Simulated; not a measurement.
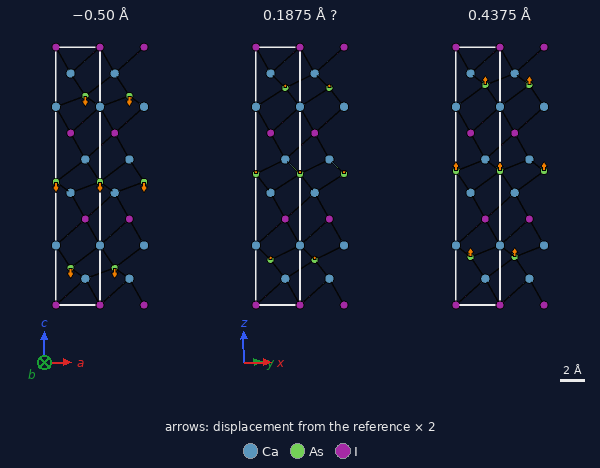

Solid Ca$_{2}$AsI (R-3m): the whole As sublattice is shifted rigidly, along Cartesian [0 0 1], all else fixed. The picture is a ball-and-stick view of the conventional cell (3 times the calculation's cell), repeated 2 × 2 × 1 with one cell outlined, seen along the b axis. Orange arrows: displacements from the reference. Lengths and directions refer to the drawn axes.

The calculation used an electronic-structure code, DFT LDA, scalar-relativistic, plane waves, PAW. Set-up: plane-wave cutoff 420 eV; k-point mesh 6 × 6 × 6; occupations gaussian; smearing width 0.05 eV; no spin polarisation. Energies (free energies at the smearing named) are counted from the cell as listed in its source, which wasn't relaxed.

```csv
displacement (Å),energy change (meV/cell)
−0.5000,561
−0.2500,145
0.0000,0
0.0625,9
0.1250,36
0.1875,?
0.3125,225
0.3750,321
0.4375,434
```

Q: One row is withheld. What is its energy?

A: A straight line between the two neighbours gives 99 meV/cell. A cubic through the four nearest rows (0.0625, 0.1250, 0.3125, 0.3750) gives, with Lagrange weights, (−0.3000)(9) + (1.0000)(36) + (0.5000)(225) + (−0.2000)(321) = 82 meV/cell. The calculation gives 82 meV/cell, so the cubic is right to the digits shown and the straight line 17 meV/cell too high, as the curve bends upwards here.

The whole profile:

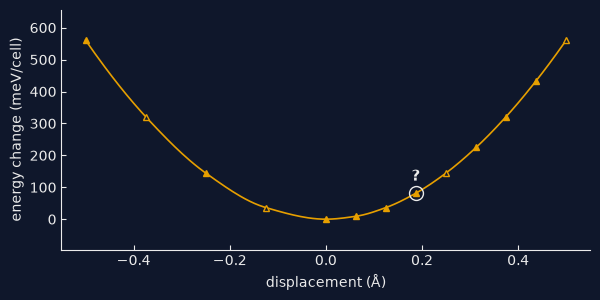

Cost: 9 of the runs behind this (LDA single point; inputs of 4 atoms) took 6.5 to 16 s of wall time each (median 11 s), on one thread of Arm Neoverse V2. Launch command: `dft run input.yaml --threads 1 --pin off --max-ram 2560MiB --backend cpu --events-out ev --progress --plain --runs-dir out`. The hosts were shared, so the times are rough. The program was a development build.
